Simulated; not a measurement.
System: SiO₂, space group I-42d (No. 122).

Structure:
```yaml
crystal:
  lattice:
    - [-2.46250, 2.46250, 3.64367]
    - [2.46250, -2.46250, 3.64367]
    - [2.46250, 2.46250, -3.64367]
  atoms:
    - { symbol: Si, position: [0.00000, 0.00000, 0.00000] }
    - { symbol: Si, position: [0.75000, 0.25000, 0.50000] }
    - { symbol: O, position: [0.97428, 0.62500, 0.84928] }
    - { symbol: O, position: [0.37500, 0.22428, 0.34928] }
    - { symbol: O, position: [0.77572, 0.12500, 0.15072] }
    - { symbol: O, position: [0.87500, 0.02572, 0.65072] }
```

Computed with an electronic-structure code: third-order Birch-Murnaghan fit to density functional energies at scaled volumes of the given relaxed cell, shape and atoms relaxed at each volume (as far as symmetry leaves them free); energies count from the fitted minimum; plane waves with PAW datasets, Γ-centred k mesh. Level: LDA, no spin polarisation.

- wave cutoff: 420 eV
- k mesh: 8×8×8
- occupations: Gaussian
- smearing width: 0.02 eV

What does the calculation give for the energy above the minimum and pressure against volume? The volume takes the values 13.846, 14.288, 14.730, 15.172, 15.614 Å³/atom.

A third-order Birch–Murnaghan fit gives V0 = 14.74 Å³/atom, B0 = 19.5 GPa. The energy above the minimum is 3.5 meV/atom at volume 13.846 Å³/atom and 2.9 meV/atom at 15.614 Å³/atom; the lowest computed point is at volume 14.730 Å³/atom (0.0 meV/atom), and no other minimum shows. The pressure falls from 1.36 GPa at volume 13.846 Å³/atom to −1.06 GPa at 15.614 Å³/atom, and changes sign near 14.73 Å³/atom.

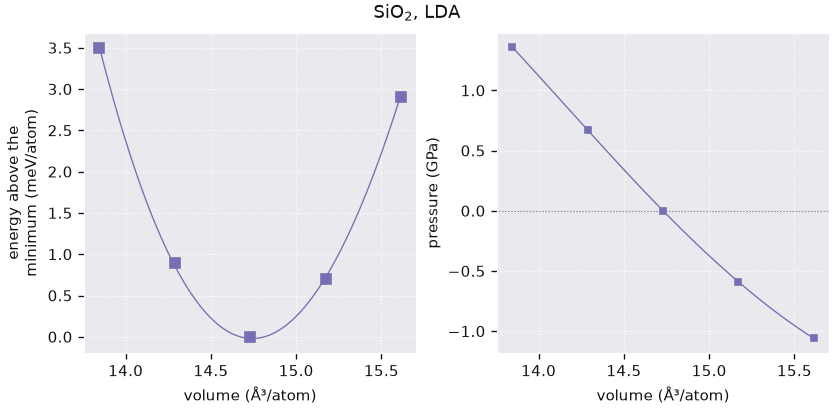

Wall times with 6 atoms in the input, where recorded: LDA cell relaxation, 35 s on 2 threads of Intel Xeon 6975P-C (Granite Rapids); LDA fixed-volume relaxation (4 runs), 98 s to 1.8 min each on one thread of Intel Xeon at 2.5 GHz (Skylake/Cascade Lake). The times give a sense of scale, and aren't a controlled comparison. The hosts were shared, so the times are rough. The program was a development build.
